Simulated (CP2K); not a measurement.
```cif
data_structure
_symmetry_space_group_name_H-M 'P 1'
_symmetry_Int_Tables_number 1
_cell_length_a 5.1753
_cell_length_b 5.1753
_cell_length_c 5.1753
_cell_angle_alpha 90.000
_cell_angle_beta 90.000
_cell_angle_gamma 90.000
_cell_volume 138.61
loop_
_atom_site_label
_atom_site_type_symbol
_atom_site_fract_x
_atom_site_fract_y
_atom_site_fract_z
_atom_site_occupancy
Sn1 Sn 0.00000 0.00000 0.00000 1
Sn2 Sn 0.50000 0.00000 0.50000 1
Sn3 Sn 0.50000 0.50000 0.00000 1
Sn4 Sn 0.00000 0.50000 0.50000 1
O1 O 0.66110 0.83890 0.16110 1
O2 O 0.83890 0.16110 0.66110 1
O3 O 0.16110 0.66110 0.83890 1
O4 O 0.33890 0.33890 0.33890 1
O5 O 0.66110 0.66110 0.66110 1
O6 O 0.83890 0.33890 0.16110 1
O7 O 0.16110 0.83890 0.33890 1
O8 O 0.33890 0.16110 0.83890 1
```

Space group Pa-3; a cell that goes back to a database of computed crystals (as listed there, or changed since), not necessarily the ambient phase; computed pressure about 4 GPa in this cell.

The calculation used Kohn-Sham DFT of a periodic cell, PBE, GTH-PBE with UZH-TZVP basis in CP2K.

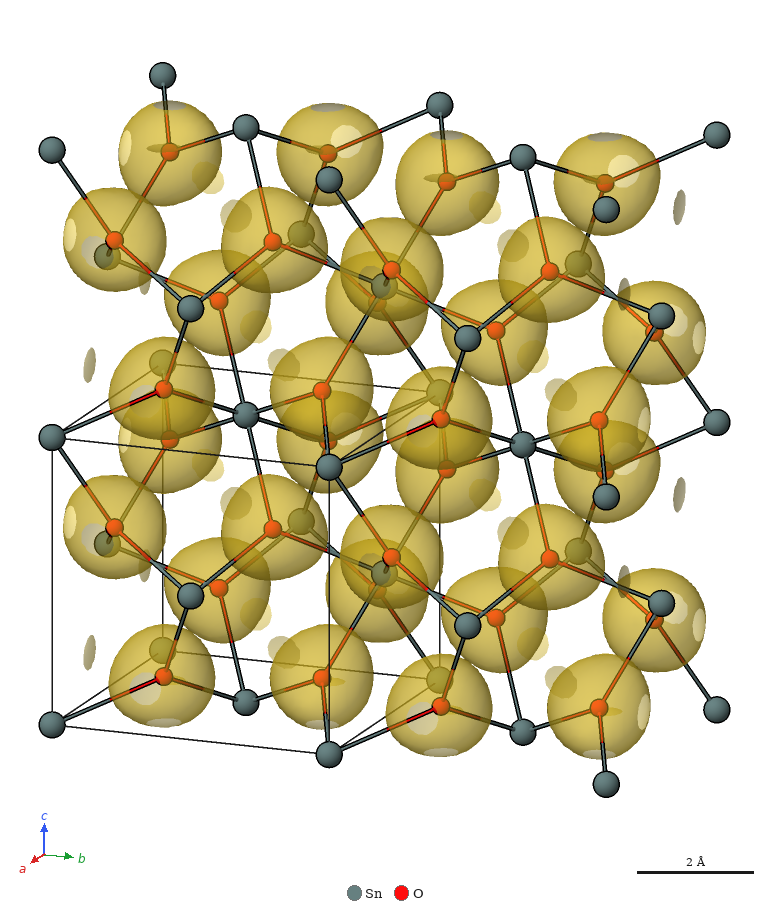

SnO₂. Isosurface of the valence charge density (pseudo) at 0.5 e/Å³ (yellow), seen slightly off an axis. Sticks mark near contacts.

In a pseudopotential calculation such maps are meaningful between the atoms, not at the nuclei.

### Which contacts does the surface bridge?

At this value the density breaks into separate islands; it holds about 70 % of the electrons treated as valence. It bridges none of the near contacts. It is pinched off along the sampled Sn–O (2.11 Å) contacts. On the grid the lowest density along these lines, outside the cores, is 0.35 e/Å³ (Sn–O, 2.11 Å).

Time and hardware: the PBE single point behind this (12 atoms in its input) took 14 s on 8 MPI ranks of Arm Neoverse V2. The command was `OMP_NUM_THREADS=1 mpirun -n 8 cp2k.psmp -i sno2_scf.inp -o sno2_scf.out`. The host was shared, so the time is rough.
